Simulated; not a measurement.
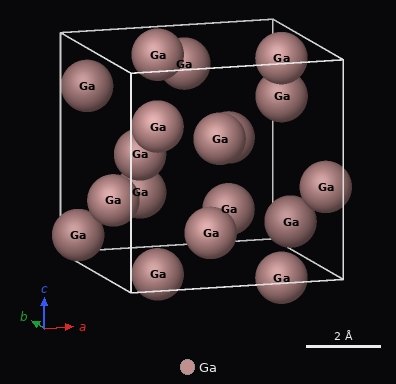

Crystal structure, spheres-only style, seen slightly off an axis. Atoms at the boundary of the conventional unit cell (the box) are drawn once for each face, edge or corner they touch.

The box has a = 6.10 Å, b = 6.10 Å, c = 6.10 Å, α = 90.00°, β = 90.00°, γ = 90.00°.

What is the number of atoms per cell?

12 (gallium), counting shared atoms by their share.

What are the crystal system and the lattice centring?

Body-centred cubic.

Give the space group.

I-43d (No. 220), with Ga on 12a.

Provenance: a structure based on an entry of the Crystallography Open Database. The geometry is the end of a relaxation with the program, DFT PBE, scalar-relativistic, plane waves, PAW.

Run time: the PBE cell relaxation behind this (6 atoms in its input) took 19 s on 2 threads of Intel Xeon Platinum 8581C (Emerald Rapids), with a peak memory of 0.5 GiB. The host was shared, so the time is rough. The program was a development build.
